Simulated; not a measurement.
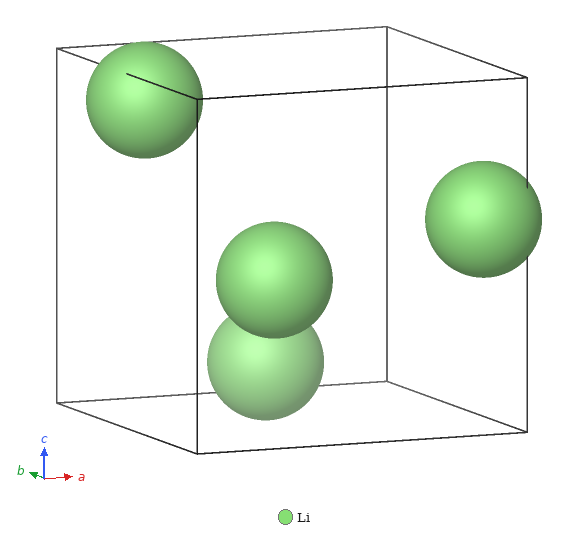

Spheres-only representation of a periodic structure, projected slightly off an axis. Lines trace the edges of the conventional unit cell.

Lattice: a = 4.504 Å, b = 4.504 Å, c = 4.504 Å, α = 90.00°, β = 90.00°, γ = 90.00°.

**Count the atoms in the cell.**

4 (lithium), counting shared atoms by their share.

**Which space group does it belong to?**

P2_13 (No. 198), with Li on 4a.

Starting structure: a structure listed in the Materials Project. The cell was then strained or its atoms displaced on purpose. An electronic-structure calculation with the program was run on it.

Run time: the r2SCAN single point behind this (4 atoms in its input) needed 24 s of wall time on one thread (processor not recorded). The program was a development build.
